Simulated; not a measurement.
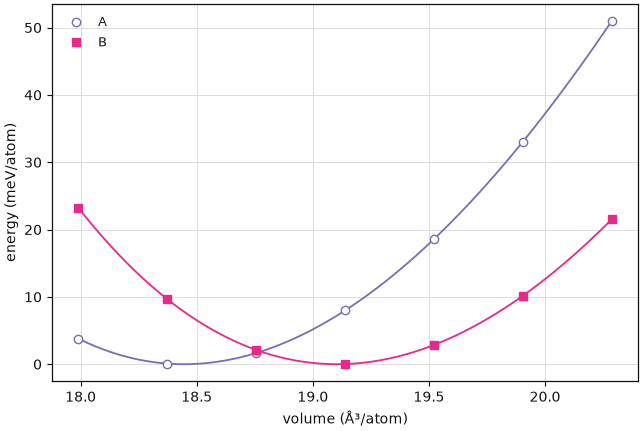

The figure compares two calculations of the energy against volume, each curve from its own zero. The first is for TiS₂, space group P-3m1 (No. 164).

The cell holds 3 atoms.

How it was computed, with an electronic-structure code: plane-wave DFT, no spin polarisation; energies at scaled volumes of the given cell, shape and fractions fixed, counted from the fit's minimum, third-order Birch-Murnaghan fit. Level: PBEsol.

k mesh 9×9×5; occupations Fermi–Dirac; smearing width 0.05 eV; potentials built-in PAW; wave cutoff 420 eV; density cutoff 1680 eV.

In the second, the level changes from PBEsol to r2SCAN. The second calculation uses wave cutoff 500.0 eV.

Question: Which of A and B is the second calculation, and what did the change do?

Answer: B. The equilibrium volume rises from 18.45 to 19.10 Å³/atom (+3.5 %) and the bulk modulus hardly changes (104 and 104 GPa).

For both, limits of the calculation: the atomic fractions, and in a volume scan the shape, are frozen while scaling, which makes layered, chain and framework solids too stiff.

V0 and the bulk modulus come from third-order Birch–Murnaghan fits.

Wall times with 3 atoms in the input: PBEsol single point (7 runs), 0.5 to 0.69 s each; r2SCAN single point (7 runs), 1.4 to 1.8 s each; PBEsol equation of state, 4.4 s; r2SCAN equation of state, 10 s. They ran on 2 threads of AMD EPYC 9R45 (Zen 5). This isn't a like-for-like benchmark. The hosts were shared, and the program was a development build.
